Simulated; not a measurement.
This input was run:

```
crystal:
  lattice:
    - [3.0751950066, 0.0, 0.0]
    - [-1.5375975033, 2.6631969973, 0.0]
    - [0.0, 0.0, 27.1992617105]
  atoms:
    - { symbol: C, position: [0.3333333333, 0.6666666667, 0.3125084824] }
    - { symbol: Si, position: [0.6666666667, 0.3333333333, 0.3355609988] }
    - { symbol: C, position: [0.6666666667, 0.3333333333, 0.4053081861] }
    - { symbol: Si, position: [0.3333333333, 0.6666666667, 0.4283607025] }
    - { symbol: C, position: [0.3333333333, 0.6666666667, 0.4992543147] }
    - { symbol: Si, position: [0.6666666667, 0.3333333333, 0.5209311327] }
    - { symbol: C, position: [0.6666666667, 0.3333333333, 0.5930501669] }
    - { symbol: Si, position: [0.3333333333, 0.6666666667, 0.6137595668] }
    - { symbol: O, position: [0.3333333333, 0.6666666667, 0.6792025196], spin: 2.0 }
basis:
  ecutwfc: 500
kpoints:
  mp_grid: { grid: [9, 9, 1] }
hamiltonian:
  xc: r2scan
scf:
  occupations: { method: gaussian, width: 0.05 }
output:
  forces: true
  eigenvalues: true
  populations: true
  write_density: true
  write_potential: true
  elf: true
  volumetric_format: npy
magnetization:
  spin_polarized: true
relax:
  adjacent_minimum: "off"
  f_tol: 0.03
  max_steps: 70
  constraints: [{ sites: [0, 1, 2, 3] }]
efield:
  axis: 3
  dipole_correction: true
  ramp_width: 0.04
```

Launched with:
```bash
dft run input.yaml --threads 2 --pin off --max-ram 5120MiB --backend cpu --events-out ev --progress --plain --runs-dir out
```

What does the potential across the slab give for the work function?

The work function is 9.70 eV at the right face and 5.88 eV at the left. The vacuum level is 3.82 eV higher at the right than at the left, so the slab carries a dipole along its normal; the ramp in the vacuum, at or near the edge of the plot, is the dipole correction that keeps each side flat. Atoms held fixed in the relaxation can make the faces differ, or add to their difference. The outermost atoms are 9.9 Å apart, which leaves 17.3 Å of vacuum in a cell 27.2 Å high.

The run may have settled in a state above the lowest, so this need not be the ground state.

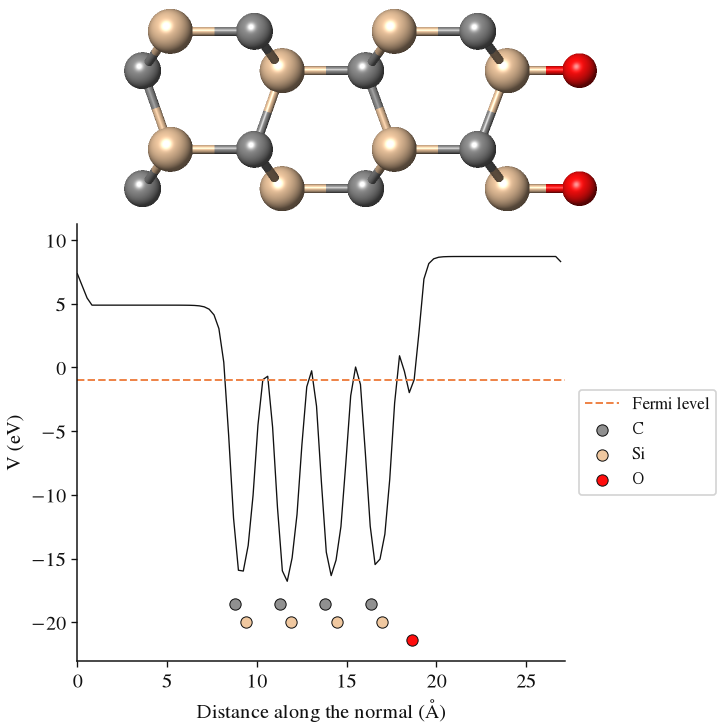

Plane-averaged electrostatic potential energy of an electron across the slab; circles at the bottom mark the heights of the atoms (positions after relaxation). The structure is drawn too.

Run time: the r2SCAN relaxation behind this (9 atoms in its input) took 2.6 min of wall time on 2 threads of Arm Neoverse V2, with a peak memory of 1 GiB. The host was shared, and the program was a development build.
